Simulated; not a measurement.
SrSnO3

The calculation's input:

```
crystal:
  lattice:
    - [-2.8954833775, 2.8954833775, 4.2092741384]
    - [2.8954833775, -2.8954833775, 4.2092741384]
    - [2.8954833775, 2.8954833775, -4.2092741384]
  atoms:
    - { symbol: Sr, position: [0.75, 0.25, 0.5] }
    - { symbol: Sr, position: [0.25, 0.75, 0.5] }
    - { symbol: Sn, position: [0.0, 0.0, 0.0] }
    - { symbol: Sn, position: [0.5, 0.5, 0.0] }
    - { symbol: O, position: [0.306903736, 0.806903736, 0.1138074719] }
    - { symbol: O, position: [0.806903736, 0.693096264, 0.5] }
    - { symbol: O, position: [0.193096264, 0.306903736, 0.5] }
    - { symbol: O, position: [0.693096264, 0.193096264, 0.8861925281] }
    - { symbol: O, position: [0.25, 0.25, 0.0] }
    - { symbol: O, position: [0.75, 0.75, 0.0] }
basis:
  ecutwfc: 420
kpoints:
  mp_grid: { grid: [8, 8, 8] }
hamiltonian:
  xc: pbe
scf:
  occupations: { method: gaussian, width: 0.02 }
output:
  forces: true
  stress: true
  eigenvalues: true
  write_density: true
  write_potential: true
  elf: true
  volumetric_format: npy
relax:
  adjacent_minimum: "off"
  f_tol: 0.01
  max_steps: 30
  cell: { stress_tol: 0.1, fix: [volume] }
```

Run with:

```sh
dft run input.yaml --threads 2 --pin off --max-ram 5120MiB --backend cpu --events-out ev --progress --plain --runs-dir out
```

Below, planes, directions and counts refer to the conventional cell (a = 5.79 Å, b = 5.79 Å, c = 8.41 Å, α = 90.00°, β = 90.00°, γ = 90.00°).

The fields are those of the relaxed geometry.

Space group I4/mcm; a structure from a database of computed crystals, not necessarily the ambient phase; changed on purpose from its base cell (volume × 1.03, shape and atoms relaxed); computed pressure about −4 GPa in this cell.

These are results of DFT PBE, scalar-relativistic, plane waves, PAW, not measurements.

Core electrons are frozen (PAW), and the valence fields are smoothed inside the atomic spheres.

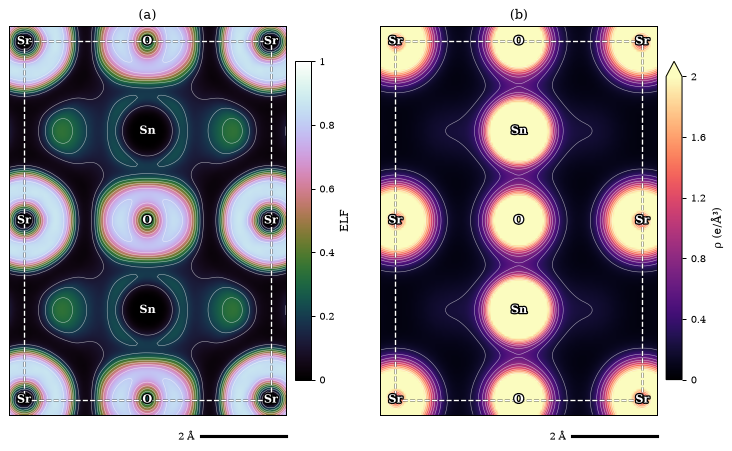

Figure 1. (a) electron localisation function; (b) valence electron density on the (100) plane of the conventional cell.

Read the bonding off the picture.

The section cuts through Sr, Sn and O sites.
Sn–O (2.10 Å): ρ is about 0.59 e/Å³ halfway; the ELF peaks at about 0.80 in the valence shell of O, 0.6 Å from its nucleus, and is about 0.20 at the midpoint (no shared electron pair shows on this line).
Sr–O (2.90 Å): the density is about 0.11 e/Å³ at the midpoint; the ELF is about 0.05 at the midpoint; an ionic contact with no shared pair.
Between the atoms the lowest density in this plane is 0.06 e/Å³.
The features right at Sr lie inside the PAW spheres, where the map follows smoothed inner orbitals and isn't to be read closely.

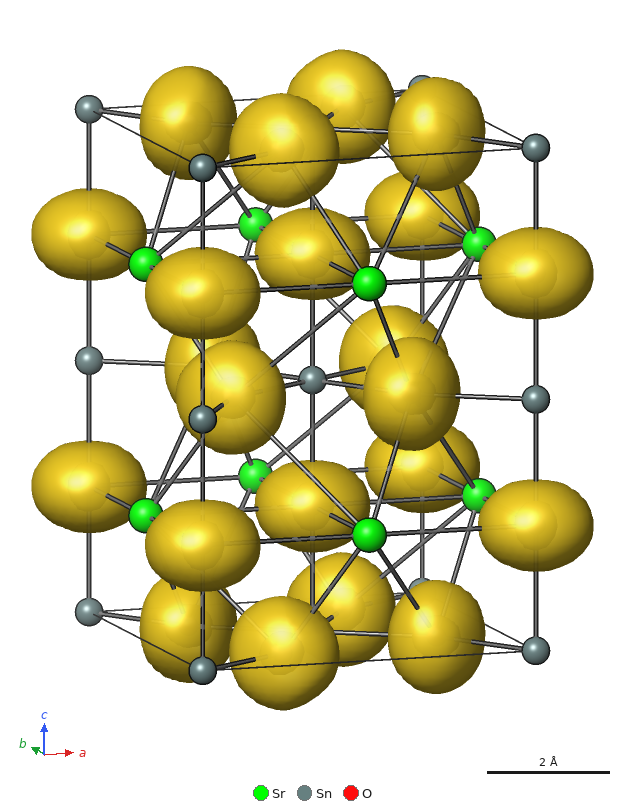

Figure 2. Isosurface of the ELF at 0.7 (yellow), seen slightly off an axis. Core shells and regions of very low density are left out. Sticks mark near contacts.

Where are the electrons localised?

The surface consists of twelve regions wrapped around O (the valence shell of each), counted in one cell of 20 atoms. Regions shared between cells count once.


 Sr–O (2.64 Å): the ELF is about 0.10 at the midpoint; an ionic contact with no shared pair.

Metal or insulator at this level of theory?

It is gapped, with a Kohn–Sham gap of 1.3 eV on the k-point mesh (the band edges may lie off the mesh, which would make the gap smaller).

Time and hardware: the PBE fixed-volume relaxation behind this (10 atoms in its input) took 54 s of wall time on 2 threads of Arm Neoverse V1. The host was shared, and the program was a development build.
